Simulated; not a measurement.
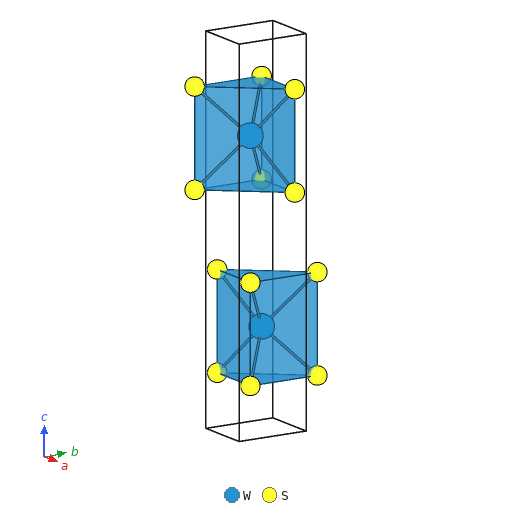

System: WS₂, space group P6_3/mmc (No. 194). The picture shows the cell.

Structure:
```xyz
6
Lattice="3.1800 0.0000 0.0000 -1.5900 2.7540 0.0000 0.0000 0.0000 12.5000" Properties=species:S:1:pos:R:3 pbc="T T T"
W     0.0000    1.8360    3.1250
W     1.5900    0.9180    9.3750
S     0.0000    1.8360    7.7500
S     1.5900    0.9180    1.5000
S     0.0000    1.8360   11.0000
S     1.5900    0.9180    4.7500
```

Computed with an electronic-structure code: one atom of a crystal moved along a line, all else fixed, by plane-wave density functional theory with PAW datasets, free energies less that of the undisturbed cell; scalar-relativistic. Level: PBE, no spin polarisation.

wave cutoff 420 eV; k mesh 12×12×4; occupations Gaussian; smearing width 0.05 eV; k shift (0, 0, 0) (mesh steps); start as given; moved atom 3; direction (−0.5, −0.866, 0) (Cartesian unit vector).

The points at displacement −0.45, −0.15, 0.3 and 0.6 follow from computed ones by symmetry.

Predict the energy change against displacement. The displacement takes the values −0.600, −0.450, −0.300, −0.150, 0.000, 0.075, 0.150, 0.225, 0.300, 0.375, 0.450, 0.525, 0.600 Å.

The energy rises on both sides of the starting structure, which is therefore the lowest of these points. The energy change is 1.49 eV/cell at displacement −0.600 Å and 1.49 eV/cell at 0.600 Å; the lowest computed point is at displacement 0.000 Å (0.00 eV/cell), in a single well. The harmonic force constant k (E = k x²/2 near the start) is 8.86 eV/Å².

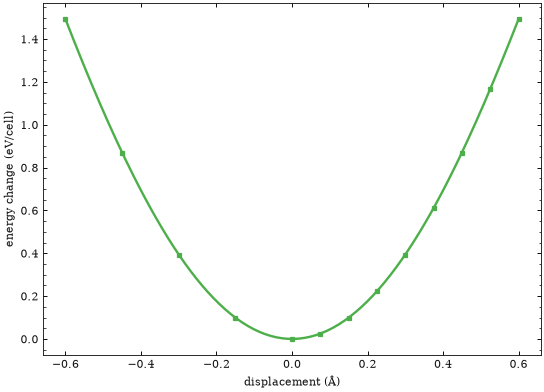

Note: reference crystal is not relaxed.

Run times: 9 of the runs behind this (PBE single point; inputs of 6 atoms) took 7.3 to 76 s of wall time each (median 57 s), on 2 threads of Intel Xeon Platinum 8259CL (Skylake/Cascade Lake). Launch command: `dft run input.yaml --threads 2 --pin off --max-ram 5120MiB --backend cpu --events-out ev --progress --plain --runs-dir out`. The hosts were shared, and the program was a development build.
